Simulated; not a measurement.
YbB$_{6}$

The calculation's input:

```
crystal:
  lattice:
    - [4.1231800444, 0.0, 0.0]
    - [0.0, 4.1231800444, 0.0]
    - [0.0, 0.0, 4.1231800444]
  atoms:
    - { symbol: Yb, position: [0.0, 0.0, 0.0] }
    - { symbol: B, position: [0.2005450166, 0.5, 0.5] }
    - { symbol: B, position: [0.5, 0.2005450166, 0.5] }
    - { symbol: B, position: [0.7994549834, 0.5, 0.5] }
    - { symbol: B, position: [0.5, 0.7994549834, 0.5] }
    - { symbol: B, position: [0.5, 0.5, 0.2005450166] }
    - { symbol: B, position: [0.5, 0.5, 0.7994549834] }
basis:
  ecutwfc: 420
kpoints:
  mp_grid: { grid: [10, 10, 10] }
hamiltonian:
  xc: pbe
scf:
  occupations: { method: gaussian, width: 0.01 }
output:
  forces: true
  stress: true
  eigenvalues: true
  write_density: true
  write_potential: true
  elf: true
  volumetric_format: npy
relax:
  adjacent_minimum: "off"
  f_tol: 0.01
  max_steps: 80
  cell: { stress_tol: 0.05 }
```

Command:

```sh
dft run input.yaml --threads 1 --pin off --max-ram 2560MiB --backend cpu --events-out ev --progress --plain --runs-dir out
```

Below, planes, directions and counts refer to the conventional cell (a = 4.12 Å, b = 4.12 Å, c = 4.12 Å, α = 90.00°, β = 90.00°, γ = 90.00°).

The fields are those of the relaxed geometry.

Space group Pm-3m; computed without spin polarisation; no Hubbard U on the f states and no spin–orbit coupling.

Computed with an electronic-structure code, DFT PBE, scalar-relativistic, plane waves, PAW.

The density is the valence pseudo-density of a PAW calculation; it isn't the true density close to the nuclei.

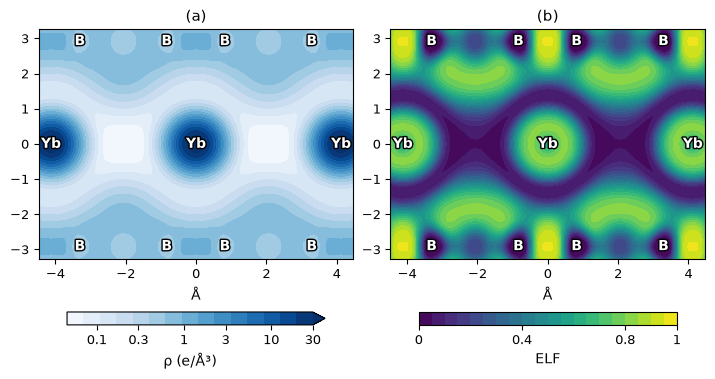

Figure 1. (a) valence charge density (pseudo); (b) ELF on the (101) plane of the conventional cell.

Question: What do the fields say about this system?

Answer:
- Atoms in the plane: Yb and B.
- Atoms just off the plane (B, 0.9 Å away) can leave unmarked features too.
- B–B (1.65 Å): ρ at the midpoint is about 1 e/Å³; the ELF peaks at about 0.95 between the atoms.
- Yb–B (3.03 Å): ρ is about 0.12 e/Å³ halfway; the ELF peaks at about 0.55 in the valence shell of B, 0.8 Å from its nucleus, and drops to about 0.05 between the two atoms; no shared electron pair shows on this line.
- Between the atoms the lowest density in this plane is 0.05 e/Å³.
- The features right at Yb lie inside the PAW spheres, where the map follows smoothed inner orbitals and isn't to be read closely.

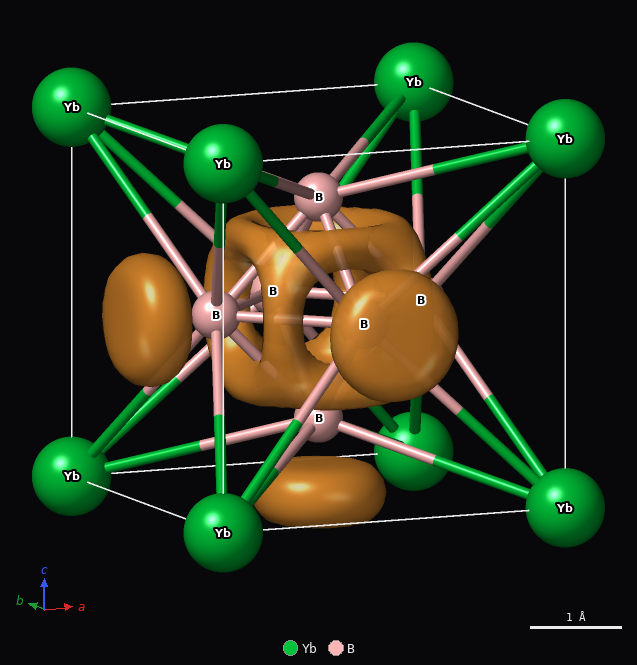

Figure 2. Isosurface of the ELF at 0.75 (orange), seen slightly off an axis. Core shells and regions of very low density are left out. Sticks mark near contacts.

Question: Describe the localisation domains.

Answer: At this value the surface marks out three regions between bonded B–B atoms (shared pairs) and one pocket between the atoms, centred on no nucleus (multi-centre or interstitial), counted in one cell of 7 atoms. Regions shared between cells count once.

Cost: the PBE cell relaxation behind this (7 atoms in its input) took 48 s on one thread of Arm Neoverse N1, with a peak memory of 0.42 GiB. The host was shared, so the time is rough. The program was a development build.
